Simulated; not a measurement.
A series of calculations on PIr2

**1. Vibrations**

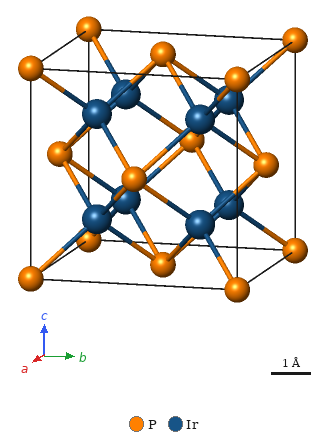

Normal modes of a crystal of PIr₂, at the zone centre. Style: ball-and-stick. Shown: the conventional cell (4 times the calculation's cell), slightly off an axis. Lengths and directions refer to the drawn axes.

These are results of DFT PBEsol, scalar-relativistic, plane waves, PAW, not measurements.

Input
```yaml
crystal:
  lattice:
    - [0.0, 2.7669053333, 2.7669053333]
    - [2.7669053333, 0.0, 2.7669053333]
    - [2.7669053333, 2.7669053333, 0.0]
  atoms:
    - { symbol: P, position: [0.0, 0.0, 0.0] }
    - { symbol: Ir, position: [0.25, 0.25, 0.25] }
    - { symbol: Ir, position: [0.75, 0.75, 0.75] }
basis:
  ecutwfc: 420
kpoints:
  mp_grid: { grid: [14, 14, 14] }
hamiltonian:
  xc: pbesol
scf:
  occupations: { method: fermi_dirac, width: 0.15 }
output:
  eigenvalues: true
phonons:
  method: dfpt
  eigenvectors: true
```

Run as
```bash
dft run input.yaml --threads 1 --pin off --max-ram 3072MiB --backend cpu --events-out ev --progress --plain --runs-dir out
```

The frequencies depend somewhat on the k-mesh and the smearing.

Question: Give the spectrum at this point.

Answer: The calculation's cell holds 3 atoms, so there are 6 optical modes, in 2 levels. The optical modes span T₂g + T₁u. No level is unstable.

```csv
level,symmetry,frequency (cm⁻¹),activity
1,T₂g,184,Raman-active
2,T₁u,329,infrared-active
```

The crystal is a metal, so free carriers screen the infrared response.

The displacement patterns (one member of each degenerate set):

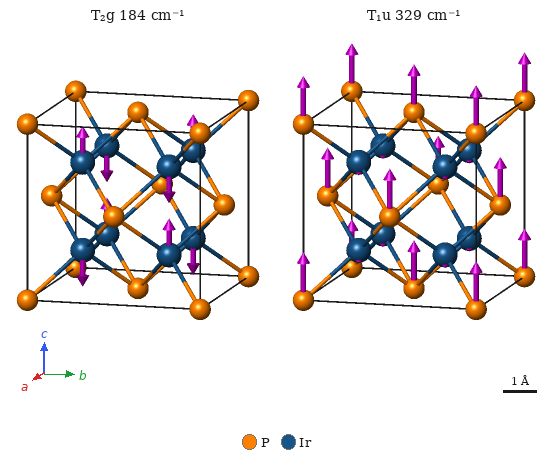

**2. One mode**

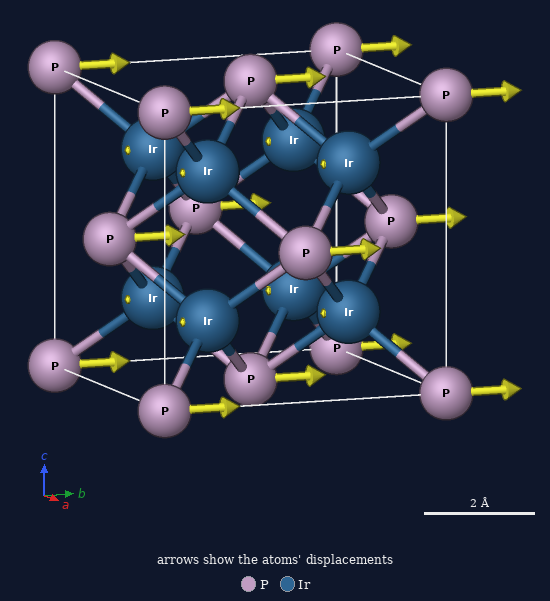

One vibrational mode of crystalline PIr$_{2}$ at 0.98 times its rest volume at the zone centre. Displacements are drawn as yellow arrows; their common scale and sign are arbitrary. Style: ball-and-stick. Shown: the conventional cell (4 times the calculation's cell), slightly off an axis. Lengths and directions refer to the drawn axes.

The calculation used DFT PBEsol, scalar-relativistic, plane waves, PAW. Set-up: plane-wave cutoff 420 eV; k-point mesh 14 × 14 × 14; occupations fermi dirac; smearing width 0.15 eV; no spin polarisation.

The frequencies depend somewhat on the k-mesh and the smearing.

Question: Give the symmetry, activity and frequency of this mode.

Answer: This is the T₁u mode (triply degenerate; one member of the set is drawn) at 347 cm⁻¹, the highest optical level, infrared-active by symmetry. The P sublattice moves against the Ir sublattice, along b; the kinetic energy is shared as P 93 %, Ir 7 %. The crystal is a metal, so free carriers screen the infrared response.

**3. Softest mode**

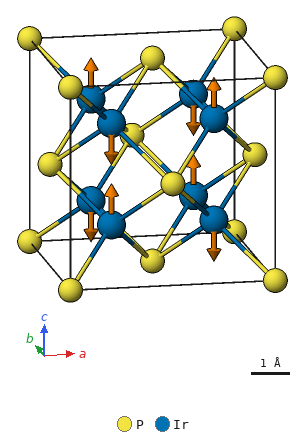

The lowest optical mode of solid PIr2 at 1.02 times its rest volume, space group Fm-3m (No. 225), at the zone centre. Displacements are drawn as orange arrows; their common scale and sign are arbitrary. The picture is a ball-and-stick view of the conventional cell (4 times the calculation's cell), seen from a free direction. Lengths and directions refer to the drawn axes.

Theory: DFT PBEsol, scalar-relativistic, plane waves, PAW.

Input file:
```yaml
crystal:
  lattice:
    - [0.0, 2.7852297437, 2.7852297437]
    - [2.7852297437, 0.0, 2.7852297437]
    - [2.7852297437, 2.7852297437, 0.0]
  atoms:
    - { symbol: P, position: [0.0, 0.0, 0.0] }
    - { symbol: Ir, position: [0.25, 0.25, 0.25] }
    - { symbol: Ir, position: [0.75, 0.75, 0.75] }
basis:
  ecutwfc: 420
kpoints:
  mp_grid: { grid: [14, 14, 14] }
hamiltonian:
  xc: pbesol
scf:
  occupations: { method: fermi_dirac, width: 0.15 }
output:
  eigenvalues: true
phonons:
  method: dfpt
  eigenvectors: true
```

Command:
```bash
dft run input.yaml --threads 1 --pin off --max-ram 3072MiB --backend cpu --events-out ev --progress --plain --runs-dir out
```

The frequencies depend somewhat on the k-mesh and the smearing.

### Is the structure stable against all modes at this point?

Yes: this softest mode has a real frequency, and so have all others here. That speaks for this wave vector alone: the rest of the zone wasn't checked in this run. This is the T₂g mode (triply degenerate; one member of the set is drawn) at 175 cm⁻¹, the lowest optical level, Raman-active by symmetry. The P atoms stay at rest; all motion is along c; atoms of one kind move against one another, with no net shift of their sublattice.

Timing: 3 timed runs behind this (PBEsol phonon) needed 65 to 82 s of wall time each, on one thread of Arm Neoverse V1 or Arm Neoverse V2. The hosts were shared, and the program was a development build.
